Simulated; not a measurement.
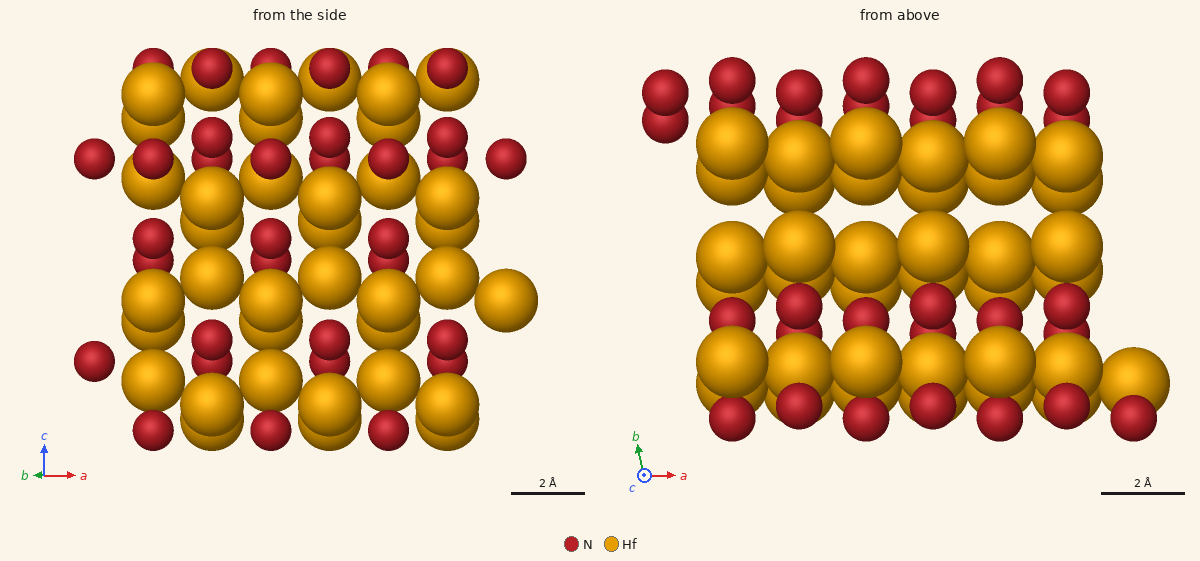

A spheres-only picture of a periodic slab, seen from the side and from above. The surface normal points up in side views; the vacuum is left out. 3×1 cells are drawn in the plane, with atoms at the edges repeated.

The cell holds 12 Hf, 8 N. The slab was cut from bulk Hf3N2 (R-3m).

Question: How far does the slab extend along the normal?

Answer: About 10 Å from the lowest to the highest atom.

Question: Which crystal face is exposed?

Answer: (1 0 1).

Electronic-structure method: DFT PBE, scalar-relativistic, plane waves, PAW. Parameters: E_cut = 420 eV, an 11×5×1 sampling of the Brillouin zone, Gaussian smearing of 0.1 eV, no spin polarisation.

Question: Give the work function of each face.

Answer: 3.99 eV on both faces.

The model was built from a structure based on an entry of the Materials Project, from which, or from its relaxed cell, a slab was cut. The atoms were relaxed in a fixed cell with DFT PBE, scalar-relativistic, plane waves, PAW.

The PBE relaxation behind this (20 atoms in its input) needed 38 min on 4 threads of Intel Xeon at 2.5 GHz (Skylake/Cascade Lake), with a peak memory of 4.4 GiB. The host was shared, and the program was a development build.
